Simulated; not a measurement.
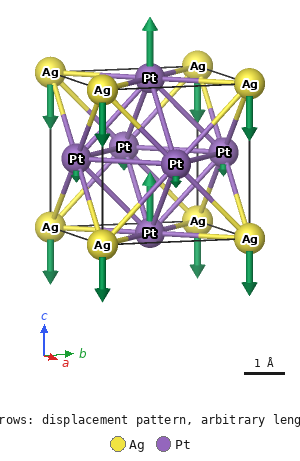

One vibrational mode of solid AgPt3 at the zone centre. The green arrows give the relative displacements of the atoms. Style: ball-and-stick. Shown: the cell of the calculation, slightly off an axis.

These are results of an electronic-structure code, DFT LDA, scalar-relativistic, plane waves, PAW, not measurements.

Input file:
```yaml
crystal:
  lattice:
    - [3.9132205495, 0.0, 0.0]
    - [0.0, 3.9132205495, 0.0]
    - [0.0, 0.0, 3.9132205495]
  atoms:
    - { symbol: Ag, position: [0.0, 0.0, 0.0] }
    - { symbol: Pt, position: [0.0, 0.5, 0.5] }
    - { symbol: Pt, position: [0.5, 0.0, 0.5] }
    - { symbol: Pt, position: [0.5, 0.5, 0.0] }
basis:
  ecutwfc: 420
kpoints:
  mp_grid: { grid: [12, 12, 12] }
hamiltonian:
  xc: lda
scf:
  occupations: { method: fermi_dirac, width: 0.15 }
output:
  eigenvalues: true
phonons:
  method: dfpt
  eigenvectors: true
```

Launched with:
```bash
dft run input.yaml --threads 1 --pin off --max-ram 3072MiB --backend cpu --events-out ev --progress --plain --runs-dir out
```

The frequencies depend somewhat on the k-mesh and the smearing.

> Give the symmetry, activity and frequency of this mode.

This is the T₁u mode (triply degenerate; one member of the set is drawn) at 134 cm⁻¹, optical level 2 of 3, counted from below, infrared-active by symmetry. All motion is along c; the kinetic energy is shared as Pt 71 %, Ag 29 %. The crystal is a metal, so free carriers screen the infrared response.

Run time: a run of the LDA phonon calculation behind this took 12 min on one thread of Intel Xeon Platinum 8259CL (Skylake/Cascade Lake), with a peak memory of 2.1 GiB. The host was shared, and the program was a development build.
